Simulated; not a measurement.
**Run report: Si4N, geometry relaxation (part 1 of 3)**

- system: Si4N (slab, 10 atoms in the cell)
- method: DFT PBEsol, scalar-relativistic, plane waves, PAW, no spin polarisation

The structure derives from an entry of the Crystallography Open Database. The input holds or restrains some coordinates. It belongs to a series of runs on one base structure; here: N2 put at a bridge Si-Si site. Figures and captions count atoms from 1; the log counts them from 0 in places.

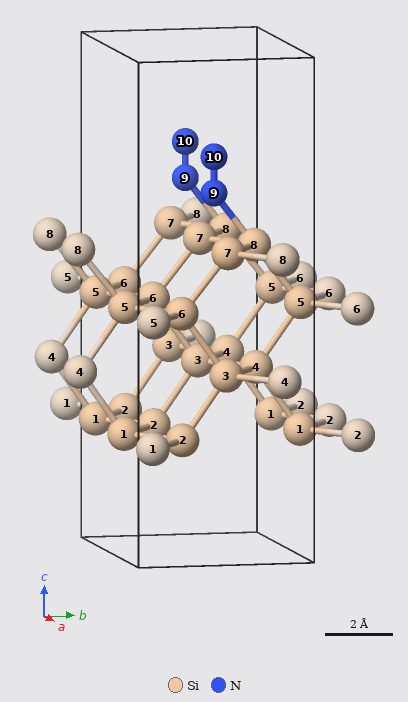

*The structure as given in the input (ball-and-stick view of the 2 × 1 repeat of the cell, with the vacuum cut short, seen slightly off an axis; neighbours outside the cell are drawn fainter; atoms are numbered from 1 in the order of the input). An atom can appear more than once, as a periodic image.*

Input file:
```yaml
crystal:
  lattice:
    - [3.8417168286, 0.0, 0.0]
    - [0.0, 5.4330080418, 0.0]
    - [0.0, 0.0, 25.8625752429]
  atoms:
    - { symbol: Si, position: [0.5, 0.0, 0.3286602328] }
    - { symbol: Si, position: [0.0, 0.25, 0.3286602328] }
    - { symbol: Si, position: [0.0, 0.5, 0.4029319709] }
    - { symbol: Si, position: [0.5, 0.75, 0.4029319709] }
    - { symbol: Si, position: [0.5, 0.0046465373, 0.4772904226] }
    - { symbol: Si, position: [0.0, 0.2453534627, 0.4772904226] }
    - { symbol: Si, position: [0.0, 0.5106580662, 0.5465084908] }
    - { symbol: Si, position: [0.5, 0.7393419338, 0.5465084908] }
    - { symbol: "N", position: [0.5, 0.5106580662, 0.6083739464] }
    - { symbol: "N", position: [0.5, 0.5106580662, 0.6509064471] }
basis:
  ecutwfc: 420
kpoints:
  mp_grid: { grid: [8, 6, 1] }
hamiltonian:
  xc: pbesol
scf:
  occupations: { method: gaussian, width: 0.05 }
output:
  forces: true
  eigenvalues: true
  write_density: true
  write_potential: true
  elf: true
  volumetric_format: npy
relax:
  adjacent_minimum: "off"
  f_tol: 0.03
  max_steps: 70
  constraints: [{ sites: [0, 1, 2, 3] }]
efield:
  axis: 3
  dipole_correction: true
  ramp_width: 0.04
```

Machine: 2 threads of Intel Xeon (Sapphire Rapids), 192 GiB of memory available, shared host.

Launched with:
```bash
dft run input.yaml --threads 2 --pin off --max-ram 5120MiB --backend cpu --events-out ev --progress --plain --runs-dir out
```

The program's output:
```
Engine: dft, x86_64-unknown-linux-gnu
Pseudopotentials: kind: paw
Pseudopotential: Si, paw, valence charge 4, recommended cutoff 420 eV (normal), Si.paw
Pseudopotential: N, paw, valence charge 5, recommended cutoff 420 eV (normal), N.paw
Functional definition: PBEsol
  exchange = pbesol_x
  correlation = pbesol_c
Crystal: 10 atoms, lattice volume = 539.806 Å³
Basis set: ecut = 420 eV, 10569 PW (Γ), exchange–correlation on 54×80×360 points (8 copies of the dense FFT grid, shifted against one another)
Bands: 31, of which v1, the nominal top of the filled ones, is band 21 counted from 1 (20 counted from 0)
Symmetry: 2 space group operations
Space group: Pm (ITA 6), of the structure as read, at distance tolerance 8.1e-5 Å
k-points: 20 of 48 (time reversal used)
Non-local potential: Si, projectors of the file, l = 0: 2, l = 1: 2, l = 2: 2
Non-local potential: N, projectors of the file, l = 0: 2, l = 1: 2, l = 2: 1
PAW form: soft (Blöchl's): semilocal exchange-correlation on the pseudo side does not see the compensation charge
PAW frozen core: Si, regenerated for the run's functional, and the local potential with it (the file was generated under x = pbe(κ = 0.804, μ = 0.2195149727645171), c = pbe(β = 0.06672455060314922))
PAW frozen core: N, regenerated for the run's functional, and the local potential with it (the file was generated under x = pbe(κ = 0.804, μ = 0.2195149727645171), c = pbe(β = 0.06672455060314922))
PAW one-centre angular grid: Si, 110 points (default); XC on 64 Gauss nodes
PAW one-centre angular grid: N, 110 points (default); XC on 64 Gauss nodes
Initial density: superposition of atomic densities (neutral atoms: chi_scale 0, normalization atom), corrected by the library's trained network
Initial wavefunctions: pseudopotential atomic-orbital guess
Functional: x = pbesol(κ = 0.804, μ = 0.12345679012345678), c = pbesol(β = 0.046)
SCF iter   1: F=—  HF=-5722.865728 eV  |F-HF|=—  |Δ(HF+E_count)|=         —  Δρ=6.60e-3  dr2=1.54e0  ethr=1.77e-3  p=-0.118 e·Å  D=-3.94e-2 V/Å  ΔV_dip=1.02 eV  dr2_dipole=1.11e-1  V_vac-E_F(+/−)=6.00/4.98 eV  ⟨swp⟩=8.8  Hψ=4028  notcnv=0  defer=15
efield: sawtooth ramp at fractional position 0.9698 (placed from the atoms, in the widest stretch of the axis that holds none; the zero of the levels goes with the place), width 0.0400; the density the first Hamiltonian is built on has a dipole p = -0.118 e·Å; the dipole correction subtracts the counter field D = -3.94e-2 V/Å, which shifts the + side's vacuum level by +1.02 eV against the − side's; the planar-averaged density in the ramp window peaks in size at 2.6e-6 e/Å³
preconditioner: auto → LDOS  [metal: Δε(μ)=0.008 eV  Ē_g=7.801 eV  σ=0.050 eV  W_gap=0.09  n_scr=46 (ndim 8)  ℏωp=10.1 eV  f_vac=0.574  D(μ)=6.75/eV (n_scr^D=26)  β→1.0]
SCF iter   2: F=—  HF=-5722.738761 eV  |F-HF|=—  |Δ(HF+E_count)|=   1.27e-1  Δρ=3.48e-3  dr2=1.73e-1  ethr=1.77e-3  p=-0.074 e·Å  D=-2.49e-2 V/Å  ΔV_dip=0.64 eV  dr2_dipole=7.68e-3  V_vac-E_F(+/−)=5.50/4.86 eV  ⟨swp⟩=2.5  Hψ=877  notcnv=0  defer=38
SCF iter   3: F=—  HF=-5722.733917 eV  |F-HF|=—  |Δ(HF+E_count)|=   4.84e-3  Δρ=2.55e-3  dr2=9.38e-2  ethr=4.11e-4  p=-0.063 e·Å  D=-2.11e-2 V/Å  ΔV_dip=0.55 eV  dr2_dipole=1.25e-3  V_vac-E_F(+/−)=5.37/4.82 eV  ⟨swp⟩=3.4  Hψ=1115  notcnv=0  defer=43
SCF iter   4: F=—  HF=-5722.726618 eV  |F-HF|=—  |Δ(HF+E_count)|=   7.30e-3  Δρ=1.24e-3  dr2=1.82e-2  ethr=2.23e-4  p=-0.051 e·Å  D=-1.71e-2 V/Å  ΔV_dip=0.44 eV  dr2_dipole=3.27e-3  V_vac-E_F(+/−)=5.24/4.80 eV  ⟨swp⟩=2.4  Hψ=1223  notcnv=0  defer=42
SCF iter   5: F=—  HF=-5722.724804 eV  |F-HF|=—  |Δ(HF+E_count)|=   1.81e-3  Δρ=3.92e-4  dr2=1.88e-3  ethr=4.33e-5  p=-0.047 e·Å  D=-1.58e-2 V/Å  ΔV_dip=0.41 eV  dr2_dipole=4.22e-4  V_vac-E_F(+/−)=5.20/4.79 eV  ⟨swp⟩=2.0  Hψ=1172  notcnv=0  defer=42
SCF iter   6: F=—  HF=-5722.724853 eV  |F-HF|=—  |Δ(HF+E_count)|=   4.83e-5  Δρ=1.25e-4  dr2=2.57e-4  ethr=4.47e-6  p=-0.045 e·Å  D=-1.51e-2 V/Å  ΔV_dip=0.39 eV  dr2_dipole=4.90e-7  V_vac-E_F(+/−)=5.18/4.79 eV  ⟨swp⟩=1.0  Hψ=597  notcnv=0  defer=41
SCF iter   7: F=—  HF=-5722.724845 eV  |F-HF|=—  |Δ(HF+E_count)|=   7.37e-6  Δρ=6.71e-5  dr2=6.41e-5  ethr=6.12e-7  p=-0.044 e·Å  D=-1.48e-2 V/Å  ΔV_dip=0.38 eV  dr2_dipole=2.52e-7  V_vac-E_F(+/−)=5.18/4.80 eV  ⟨swp⟩=2.3  Hψ=954  notcnv=0  defer=41
SCF iter   8: F=-5722.724833 eV  HF=-5722.724842 eV  |F-HF|=8.93e-6  |Δ(HF+E_count)|=   2.88e-6  Δρ=2.78e-5  dr2=1.31e-5  ethr=5.36e-8  p=-0.044 e·Å  D=-1.47e-2 V/Å  ΔV_dip=0.38 eV  dr2_dipole=1.52e-8  V_vac-E_F(+/−)=5.18/4.80 eV  ⟨swp⟩=23.0  Hψ=7391  notcnv=0
SCF 1 converged in 8 iterations: F = -5722.724833 eV  dr2 = 1.31e-5
  greatest PAW one-centre occupation: 0.852 electrons in one spin orbital (limit 2), on the N atom at site 9 (counted from 0), in its partial waves of l = 0
relax step   1: F+E_penalty+E_count = -5722.72483346 eV  Δ(F+E_penalty+E_count) = +0.000e0 eV  max|allowed force component| = 4.288e0 eV/Å  Δτ_max = 0.0000 Å  (8 SCF iters, dr2 threshold 2.25e-5 eV, accepted)
Initial density: handed on by an earlier stage of this run
Initial wavefunctions: those handed on with the density
iter 1 solved again at ethr=1.21e-3 eV; its pass at ethr=3.10e-3 eV (dr2=5.07e-1 eV) is discarded
SCF iter   1: F=—  HF=-5723.327896 eV  |F-HF|=—  |Δ(HF+E_count)|=         —  Δρ=1.76e-2  dr2=5.29e-1  ethr=1.21e-3  p=-0.044 e·Å  D=-1.47e-2 V/Å  ΔV_dip=0.38 eV  dr2_dipole=2.64e-2  V_vac-E_F(+/−)=5.17/4.78 eV  ⟨swp⟩=1.0  Hψ=2794  notcnv=0  defer=35
efield: sawtooth ramp at fractional position 0.9698 (handed on by an earlier solve), width 0.0400; the density the first Hamiltonian is built on has a dipole p = -0.044 e·Å; the dipole correction subtracts the counter field D = -1.47e-2 V/Å, which shifts the + side's vacuum level by +0.38 eV against the − side's; the planar-averaged density in the ramp window peaks in size at 1.5e-7 e/Å³
preconditioner: auto → LDOS  [metal: Δε(μ)=0.022 eV  Ē_g=7.735 eV  σ=0.050 eV  W_gap=0.24  n_scr=46 (ndim 8)  ℏωp=10.1 eV  f_vac=0.573  D(μ)=7.93/eV (n_scr^D=30)  β→1.0]
SCF iter   2: F=—  HF=-5723.286463 eV  |F-HF|=—  |Δ(HF+E_count)|=   4.14e-2  Δρ=7.81e-3  dr2=2.96e-1  ethr=1.21e-3  p=-0.067 e·Å  D=-2.24e-2 V/Å  ΔV_dip=0.58 eV  dr2_dipole=4.13e-3  V_vac-E_F(+/−)=5.38/4.80 eV  ⟨swp⟩=3.0  Hψ=1196  notcnv=0  defer=35
SCF iter   3: F=—  HF=-5723.226912 eV  |F-HF|=—  |Δ(HF+E_count)|=   5.96e-2  Δρ=1.98e-3  dr2=2.41e-2  ethr=7.04e-4  p=-0.056 e·Å  D=-1.88e-2 V/Å  ΔV_dip=0.49 eV  dr2_dipole=3.62e-3  V_vac-E_F(+/−)=5.28/4.80 eV  ⟨swp⟩=3.0  Hψ=1388  notcnv=0  defer=54
SCF iter   4: F=—  HF=-5723.224544 eV  |F-HF|=—  |Δ(HF+E_count)|=   2.37e-3  Δρ=6.27e-4  dr2=5.13e-3  ethr=5.75e-5  p=-0.056 e·Å  D=-1.87e-2 V/Å  ΔV_dip=0.48 eV  dr2_dipole=9.90e-4  V_vac-E_F(+/−)=5.28/4.80 eV  ⟨swp⟩=2.0  Hψ=1115  notcnv=0  defer=55
SCF iter   5: F=—  HF=-5723.224516 eV  |F-HF|=—  |Δ(HF+E_count)|=   2.82e-5  Δρ=2.64e-4  dr2=8.02e-4  ethr=1.22e-5  p=-0.054 e·Å  D=-1.79e-2 V/Å  ΔV_dip=0.46 eV  dr2_dipole=2.96e-5  V_vac-E_F(+/−)=5.26/4.80 eV  ⟨swp⟩=1.1  Hψ=616  notcnv=0  defer=55
SCF iter   6: F=—  HF=-5723.224473 eV  |F-HF|=—  |Δ(HF+E_count)|=   4.33e-5  Δρ=9.90e-5  dr2=1.91e-4  ethr=1.91e-6  p=-0.053 e·Å  D=-1.77e-2 V/Å  ΔV_dip=0.46 eV  dr2_dipole=6.76e-7  V_vac-E_F(+/−)=5.26/4.80 eV  ⟨swp⟩=2.4  Hψ=907  notcnv=0  defer=55
SCF iter   7: F=-5723.224455 eV  HF=-5723.224478 eV  |F-HF|=2.31e-5  |Δ(HF+E_count)|=   5.12e-6  Δρ=4.38e-5  dr2=3.15e-5  ethr=2.38e-7  p=-0.052 e·Å  D=-1.75e-2 V/Å  ΔV_dip=0.45 eV  dr2_dipole=7.28e-7  V_vac-E_F(+/−)=5.25/4.80 eV  ⟨swp⟩=20.8  Hψ=6691  notcnv=0
SCF 2 converged in 7 iterations: F = -5723.224455 eV  dr2 = 3.15e-5
  greatest PAW one-centre occupation: 0.850 electrons in one spin orbital (limit 2), on the N atom at site 9 (counted from 0), in its partial waves of l = 0
relax step   2: F+E_penalty+E_count = -5723.22445458 eV  Δ(F+E_penalty+E_count) = -4.996e-1 eV  max|allowed force component| = 2.175e0 eV/Å  Δτ_max = 0.1945 Å  (7 SCF iters, dr2 threshold 1.00e-4 eV, accepted)
[... from here on the SCF iterations and repeated set-up lines of each step are left out, up to the last step ...]
SCF 3 converged in 6 iterations: F = -5723.552230 eV  dr2 = 5.21e-5
relax step   3: F+E_penalty+E_count = -5723.55222989 eV  Δ(F+E_penalty+E_count) = -3.278e-1 eV  max|allowed force component| = 2.024e0 eV/Å  Δτ_max = 0.1947 Å  (6 SCF iters, dr2 threshold 1.00e-4 eV, accepted)
SCF 4 converged in 7 iterations: F = -5723.846357 eV  dr2 = 3.81e-6
relax step   4: F+E_penalty+E_count = -5723.84635688 eV  Δ(F+E_penalty+E_count) = -2.941e-1 eV  max|allowed force component| = 5.307e-1 eV/Å  Δτ_max = 0.1949 Å  (7 SCF iters, dr2 threshold 1.00e-4 eV, accepted)
SCF 5 converged in 6 iterations: F = -5724.082002 eV  dr2 = 1.78e-5
relax step   5: F+E_penalty+E_count = -5724.08200163 eV  Δ(F+E_penalty+E_count) = -2.356e-1 eV  max|allowed force component| = 5.735e-1 eV/Å  Δτ_max = 0.1970 Å  (6 SCF iters, dr2 threshold 1.94e-5 eV, accepted)
SCF 6 converged in 7 iterations: F = -5724.209361 eV  dr2 = 1.03e-5
relax step   6: F+E_penalty+E_count = -5724.20936056 eV  Δ(F+E_penalty+E_count) = -1.274e-1 eV  max|allowed force component| = 2.742e-1 eV/Å  Δτ_max = 0.2000 Å  (7 SCF iters, dr2 threshold 2.26e-5 eV, accepted)
SCF 7 converged in 7 iterations: F = -5724.277399 eV  dr2 = 1.22e-5
relax step   7: F+E_penalty+E_count = -5724.27739919 eV  Δ(F+E_penalty+E_count) = -6.804e-2 eV  max|allowed force component| = 1.798e-1 eV/Å  Δτ_max = 0.2000 Å  (7 SCF iters, dr2 threshold 1.72e-5 eV, accepted)
SCF 8 converged in 8 iterations: F = -5724.316116 eV  dr2 = 1.19e-6
relax step   8: F+E_penalty+E_count = -5724.31611587 eV  Δ(F+E_penalty+E_count) = -3.872e-2 eV  max|allowed force component| = 1.189e-1 eV/Å  Δτ_max = 0.2000 Å  (8 SCF iters, dr2 threshold 7.39e-6 eV, accepted)
SCF 9 converged in 9 iterations: F = -5724.336080 eV  dr2 = 1.31e-7
relax step   9: F+E_penalty+E_count = -5724.33608022 eV  Δ(F+E_penalty+E_count) = -1.996e-2 eV  max|allowed force component| = 4.255e-2 eV/Å  Δτ_max = 0.2000 Å  (9 SCF iters, dr2 threshold 6.07e-6 eV, accepted)
SCF 10 converged in 9 iterations: F = -5724.344332 eV  dr2 = 5.75e-8
relax step  10: F+E_penalty+E_count = -5724.34433225 eV  Δ(F+E_penalty+E_count) = -8.252e-3 eV  max|allowed force component| = 5.566e-2 eV/Å  Δτ_max = 0.2000 Å  (9 SCF iters, accepted)
SCF 11 converged in 9 iterations: F = -5724.344799 eV  dr2 = 4.24e-9
relax step  11: F+E_penalty+E_count = -5724.34479875 eV  Δ(F+E_penalty+E_count) = -4.665e-4 eV  max|allowed force component| = 8.224e-1 eV/Å  Δτ_max = 0.1953 Å  (9 SCF iters, accepted)
SCF 12 converged in 6 iterations: F = -5724.344475 eV  dr2 = 1.12e-6
relax step  12: F+E_penalty+E_count = -5724.34447525 eV  Δ(F+E_penalty+E_count) = +3.235e-4 eV  max|allowed force component| = 1.003e0 eV/Å  Δτ_max = 0.1925 Å  (6 SCF iters, dr2 threshold 1.00e-4 eV, rejected (line search))
SCF 13 converged in 10 iterations: F = -5724.347805 eV  dr2 = 1.01e-9
relax step  13: F+E_penalty+E_count = -5724.34780534 eV  Δ(F+E_penalty+E_count) = -3.007e-3 eV  max|allowed force component| = 1.455e-2 eV/Å  Δτ_max = 0.0382 Å  (10 SCF iters, accepted)
SCF 14 converged in 8 iterations: F = -5724.348076 eV  dr2 = 4.52e-8
relax step  14: F+E_penalty+E_count = -5724.34807618 eV  Δ(F+E_penalty+E_count) = -2.708e-4 eV  max|allowed force component| = 2.447e-1 eV/Å  Δτ_max = 0.0980 Å  (8 SCF iters, accepted)
SCF 15 converged in 9 iterations: F = -5724.348461 eV  dr2 = 2.90e-10
relax step  15: F+E_penalty+E_count = -5724.34846073 eV  Δ(F+E_penalty+E_count) = -3.846e-4 eV  max|allowed force component| = 5.619e-2 eV/Å  Δτ_max = 0.0353 Å  (9 SCF iters, dr2 threshold 3.74e-6 eV, accepted)
SCF 16 converged in 8 iterations: F = -5724.348647 eV  dr2 = 2.80e-9
relax step  16: F+E_penalty+E_count = -5724.34864675 eV  Δ(F+E_penalty+E_count) = -1.860e-4 eV  max|allowed force component| = 3.424e-2 eV/Å  Δτ_max = 0.0855 Å  (8 SCF iters, accepted)
SCF 17 converged in 8 iterations: F = -5724.348689 eV  dr2 = 1.76e-9
relax step  17: F+E_penalty+E_count = -5724.34868926 eV  Δ(F+E_penalty+E_count) = -4.251e-5 eV  max|allowed force component| = 3.447e-2 eV/Å  Δτ_max = 0.0416 Å  (8 SCF iters, accepted)
SCF 18 converged in 8 iterations: F = -5724.348736 eV  dr2 = 5.83e-9
relax step  18: F+E_penalty+E_count = -5724.34873630 eV  Δ(F+E_penalty+E_count) = -4.704e-5 eV  max|allowed force component| = 6.106e-2 eV/Å  Δτ_max = 0.0383 Å  (8 SCF iters, accepted)
SCF 19 converged in 6 iterations: F = -5724.348782 eV  dr2 = 9.23e-7
relax step  19: F+E_penalty+E_count = -5724.34878193 eV  Δ(F+E_penalty+E_count) = -4.563e-5 eV  max|allowed force component| = 8.811e-2 eV/Å  Δτ_max = 0.0312 Å  (6 SCF iters, dr2 threshold 3.73e-6 eV, accepted)
SCF 20 converged in 6 iterations: F = -5724.348843 eV  dr2 = 6.16e-6
relax step  20: F+E_penalty+E_count = -5724.34884296 eV  Δ(F+E_penalty+E_count) = -6.103e-5 eV  max|allowed force component| = 9.139e-2 eV/Å  Δτ_max = 0.0315 Å  (6 SCF iters, dr2 threshold 7.76e-6 eV, accepted)
SCF 21 converged in 8 iterations: F = -5724.348199 eV  dr2 = 4.96e-9
relax step  21: F+E_penalty+E_count = -5724.34819865 eV  Δ(F+E_penalty+E_count) = +6.443e-4 eV  max|allowed force component| = 5.363e-1 eV/Å  Δτ_max = 0.1849 Å  (8 SCF iters, dr2 threshold 8.35e-6 eV, rejected (line search))
SCF 22 converged in 10 iterations: F = -5724.349031 eV  dr2 = 4.31e-10
relax step  22: F+E_penalty+E_count = -5724.34903118 eV  Δ(F+E_penalty+E_count) = -1.882e-4 eV  max|allowed force component| = 1.177e-1 eV/Å  Δτ_max = 0.0900 Å  (10 SCF iters, accepted)
SCF 23 converged in 6 iterations: F = -5724.348914 eV  dr2 = 6.00e-6
relax step  23: F+E_penalty+E_count = -5724.34891365 eV  Δ(F+E_penalty+E_count) = +1.175e-4 eV  max|allowed force component| = 3.421e-1 eV/Å  Δτ_max = 0.0974 Å  (6 SCF iters, dr2 threshold 1.39e-5 eV, rejected (line search))
SCF 24 converged in 9 iterations: F = -5724.349167 eV  dr2 = 5.43e-11
relax step  24: F+E_penalty+E_count = -5724.34916666 eV  Δ(F+E_penalty+E_count) = -1.355e-4 eV  max|allowed force component| = 1.098e-1 eV/Å  Δτ_max = 0.0476 Å  (9 SCF iters, accepted)
SCF 25 converged in 6 iterations: F = -5724.349294 eV  dr2 = 3.96e-7
relax step  25: F+E_penalty+E_count = -5724.34929363 eV  Δ(F+E_penalty+E_count) = -1.270e-4 eV  max|allowed force component| = 1.195e-1 eV/Å  Δτ_max = 0.0483 Å  (6 SCF iters, dr2 threshold 1.05e-5 eV, accepted)
SCF 26 converged in 6 iterations: F = -5724.349378 eV  dr2 = 2.09e-7
relax step  26: F+E_penalty+E_count = -5724.34937799 eV  Δ(F+E_penalty+E_count) = -8.437e-5 eV  max|allowed force component| = 2.132e-1 eV/Å  Δτ_max = 0.0729 Å  (6 SCF iters, dr2 threshold 1.24e-5 eV, accepted)
SCF 27 converged in 5 iterations: F = -5724.349505 eV  dr2 = 3.41e-6
relax step  27: F+E_penalty+E_count = -5724.34950465 eV  Δ(F+E_penalty+E_count) = -1.267e-4 eV  max|allowed force component| = 1.177e-1 eV/Å  Δτ_max = 0.0210 Å  (5 SCF iters, dr2 threshold 4.54e-5 eV, accepted)
SCF 28 converged in 6 iterations: F = -5724.349616 eV  dr2 = 5.05e-7
```

Timing: the PBEsol relaxation behind this (10 atoms in its input) needed 12 min on 2 threads of Intel Xeon Platinum 8488C (Sapphire Rapids). The machine was shared, so the time is rough. The program was a development build.
